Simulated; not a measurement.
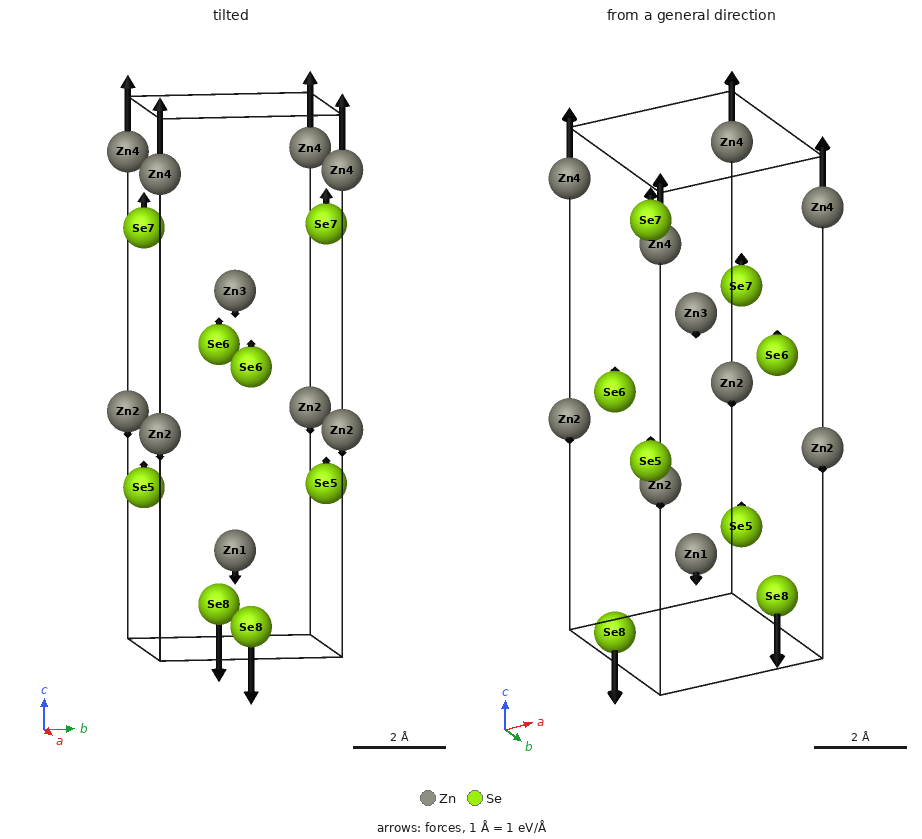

The crystal in a spheres-only representation, seen slightly off an axis and from a general direction. Atoms at the boundary of the simulation cell (the box) are drawn once for each face, edge or corner they touch. The arrows are the computed forces on the atoms.

System: ZnSe. Computational set-up: unnamed code, DFT PBE, scalar-relativistic, plane waves, PAW, a kinetic-energy cutoff of 420 eV, k-grid 7×7×3, Gaussian smearing of 0.05 eV, no spin polarisation.

### Are the atoms in equilibrium?

No. The atoms still feel forces of up to about 1.3 eV/Å, far above a usual threshold of 0.01 to 0.03 eV/Å.

The starting point was a structure as deposited in the Crystallography Open Database. The crystal was then opened or pressed together across a cut. The program was used for an electronic-structure calculation on it.

Timing: the PBE single point behind this (8 atoms in its input) took 13 s (wall time) on 2 threads of Intel Xeon 6975P-C (Granite Rapids), with a peak memory of 0.67 GiB. The host was shared, so the time is rough. The program was a development build.
